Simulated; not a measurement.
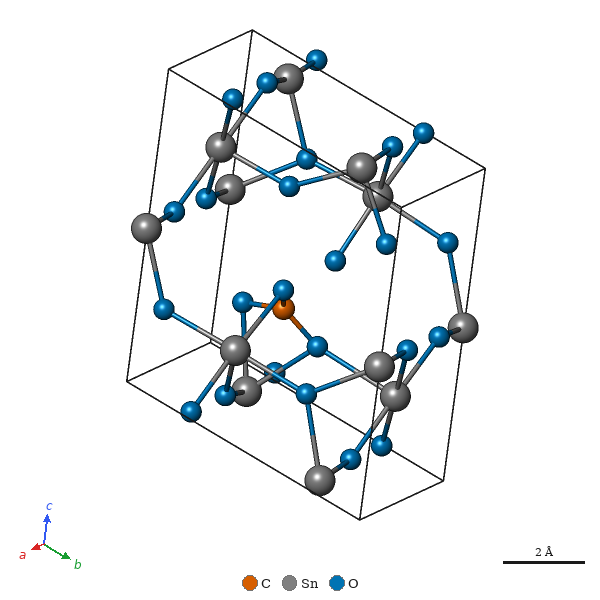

We look at a ball-and-stick model of the crystal slightly off an axis. Atoms at the boundary of the supercell (the box) are drawn once for each face, edge or corner they touch. The host is SnO$_{2}$, in a cell of 24 sites, and the cell carries a charge of -1.

### Name the defect and give its surroundings.

Carbon on a tin site (a substitutional impurity). It is bonded to three O in a distorted trigonal planar arrangement at about 1.3 Å.

Level of theory and settings: unnamed code, DFT PBE, scalar-relativistic, plane waves, PAW, cutoff 420 eV, the zone sampled with 3×3×3 points, Gaussian smearing of 0.01 eV, collinear spins.

### Is the defect spin-polarised?

No net moment in this solution.

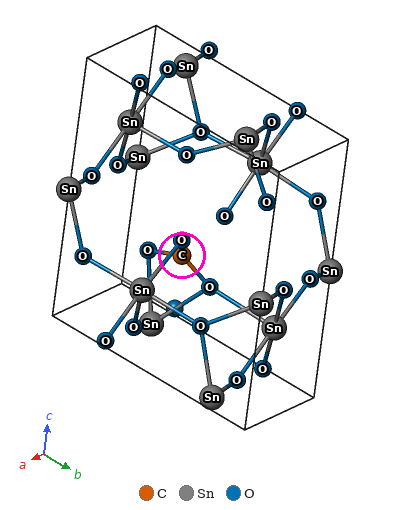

The same cell with a ring at the defect's site.

The atoms were relaxed in the host's cell with the program, DFT PBE, scalar-relativistic, plane waves, PAW.

The PBE relaxation behind this (24 atoms in its input) took 2.8 min (wall time) on 4 threads of Intel Xeon 6975P-C (Granite Rapids), with a peak memory of 1.6 GiB. The machine was shared, so the time is rough. The program was a development build.
